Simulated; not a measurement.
Here is a crystal structure:

```yaml
crystal:
  lattice:
    - [8.06015, 0.00000, 0.00000]
    - [-4.03007, 6.98029, 0.00000]
    - [0.00000, 0.00000, 25.62938]
  atoms:
    - { symbol: Ge, position: [0.66667, 0.33333, 0.37476] }
    - { symbol: Ge, position: [0.66667, 0.83333, 0.37476] }
    - { symbol: Ge, position: [0.16667, 0.33333, 0.37476] }
    - { symbol: Ge, position: [0.16667, 0.83333, 0.37476] }
    - { symbol: Ge, position: [0.50000, 0.50000, 0.40685] }
    - { symbol: Ge, position: [0.50000, 0.00000, 0.40685] }
    - { symbol: Ge, position: [0.00000, 0.50000, 0.40685] }
    - { symbol: Ge, position: [0.00000, 0.00000, 0.40685] }
    - { symbol: Ge, position: [0.01791, 0.48076, 0.50326] }
    - { symbol: Ge, position: [0.99209, 0.01189, 0.50446] }
    - { symbol: Ge, position: [0.48797, 0.51041, 0.50444] }
    - { symbol: Ge, position: [0.51797, 0.98276, 0.50397] }
    - { symbol: Ge, position: [0.84285, 0.65768, 0.51378] }
    - { symbol: Ge, position: [0.83269, 0.16820, 0.55341] }
    - { symbol: Ge, position: [0.32926, 0.66886, 0.55357] }
    - { symbol: Ge, position: [0.34372, 0.15891, 0.50942] }
    - { symbol: H, position: [0.66342, 0.33643, 0.31398] }
    - { symbol: H, position: [0.66848, 0.83165, 0.31387] }
    - { symbol: H, position: [0.16877, 0.33051, 0.31401] }
    - { symbol: H, position: [0.16426, 0.83573, 0.31398] }
    - { symbol: H, position: [0.83651, 0.57075, 0.68613] }
    - { symbol: Si, position: [0.72138, 0.54681, 0.63820] }
    - { symbol: H, position: [0.86342, 0.67773, 0.59703] }
    - { symbol: H, position: [0.62874, 0.34600, 0.61851] }
    - { symbol: H, position: [0.57920, 0.61110, 0.64627] }
```

### Summarise the structure in words.

Its composition is SiGe$_{16}$H$_{8}$. One cell contains 1 Si, 16 Ge, 8 H, 25 atoms in all.

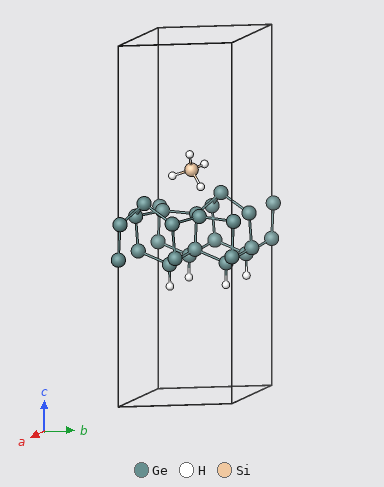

View slightly off an axis, drawn as a ball-and-stick model. The outline marks the simulation cell. Colours: silicon light orange, germanium teal, hydrogen white.

Provenance: a structure based on an entry of the Crystallography Open Database, from which, or from its relaxed cell, a slab was cut and an adsorbate added. Earlier steps of the study may have refined or changed the cell and positions. It was run through an electronic-structure code as a DFT input.

The PBE+D3(BJ) single point behind this (25 atoms in its input) needed 19 s on 4 threads of Intel Xeon Platinum 8488C (Sapphire Rapids), with a peak memory of 3.7 GiB. Command: `dft run input.yaml --threads 4 --pin off --max-ram 10240MiB --backend cpu --events-out ev --progress --plain --runs-dir out`. The host was shared with other jobs. The program was a development build.
